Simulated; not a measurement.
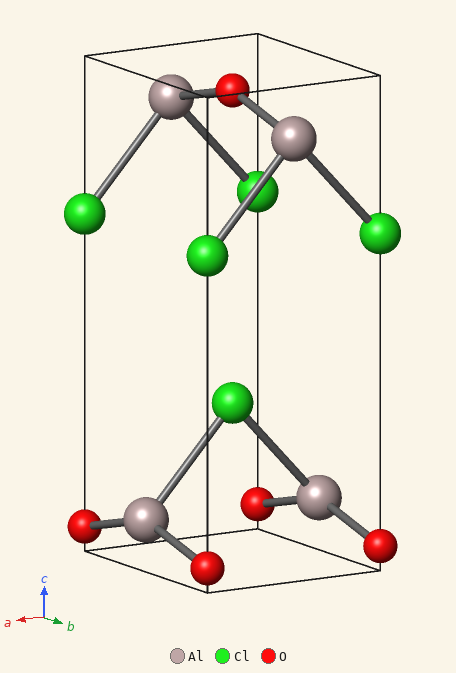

A ball-and-stick picture of a crystal structure, seen from a general direction. The conventional unit cell is drawn as a box.

AlClO, space group Pmmn (No. 59), a = 3.15 Å, b = 3.64 Å, c = 7.86 Å, α = 90.00°, β = 90.00°, γ = 90.00°.

Theory: DFT PBE+D3(BJ), scalar-relativistic, plane waves, PAW. Numerical settings: plane waves up to 420 eV, an 8×6×4 mesh of k-points, Gaussian smearing of 0.02 eV, no spin polarisation.

> Is it conducting or gapped at this level?

An insulator at this level, with a gap of 5.75 eV on the k-mesh (the true edges may lie between mesh points, so the gap can be somewhat smaller).

The structure was taken from a structure listed in the Materials Project. A relaxation with DFT PBE+D3(BJ), scalar-relativistic, plane waves, PAW gave the geometry drawn.

The PBE+D3(BJ) cell relaxation behind this (6 atoms in its input) took 27 s (wall time) on one thread of Intel Xeon Platinum 8488C (Sapphire Rapids), with a peak memory of 0.48 GiB. The host was shared with other jobs. The program was a development build.
